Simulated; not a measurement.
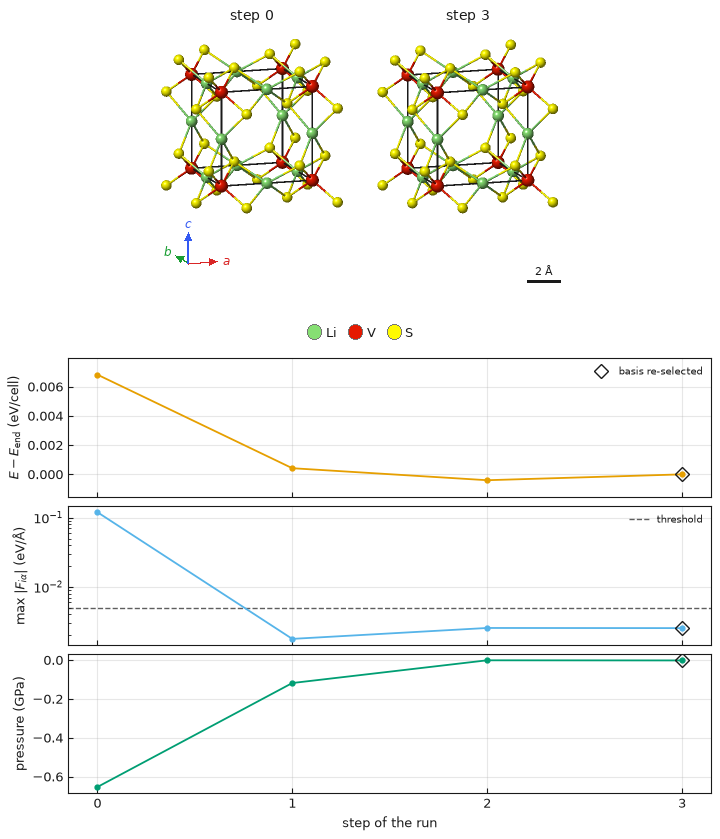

First and last geometry of a relaxation of crystalline Li3VS4 (built on the database structure type), with the history of the run. Style: ball-and-stick. Shown: the cell of the calculation, slightly off an axis.

Level of theory: DFT, r2SCAN, plane waves, PAW. (plane-wave cutoff 500 eV; k-point mesh 4 × 4 × 4; occupations fermi dirac; smearing width 0.02 eV; no spin polarisation; cell and atoms relaxed; force threshold 0.005 eV/Å)

What do the curves and the structures tell?

It converged. No atom moves by more than 0.005 Å relative to the cell. The volume changes by −1.7 %, with a = b = c 5.967 → 5.933 Å (−0.6 %). Among the contacts that change: Li–S 2.475 → 2.461 Å, S–V 2.158 → 2.147 Å. The space group stays P-43m (No. 215). After 2 accepted moves (3 points after the start) the energy has fallen by 6.8 meV per cell of the calculation. The largest force component goes from 0.12 to 0.0025 eV/Å. The pressure goes from −0.65 to 0.00 GPa. The SCF was repeated once at an unchanged geometry on a basis and grid sized afresh for the cell, which shifted the energy by 0.4 meV per cell of the calculation at most. The run took 7.5 s on 4 threads of Intel(R) Xeon(R) 6975P-C (Granite Rapids) (shared host), peak memory 0.85 GiB.
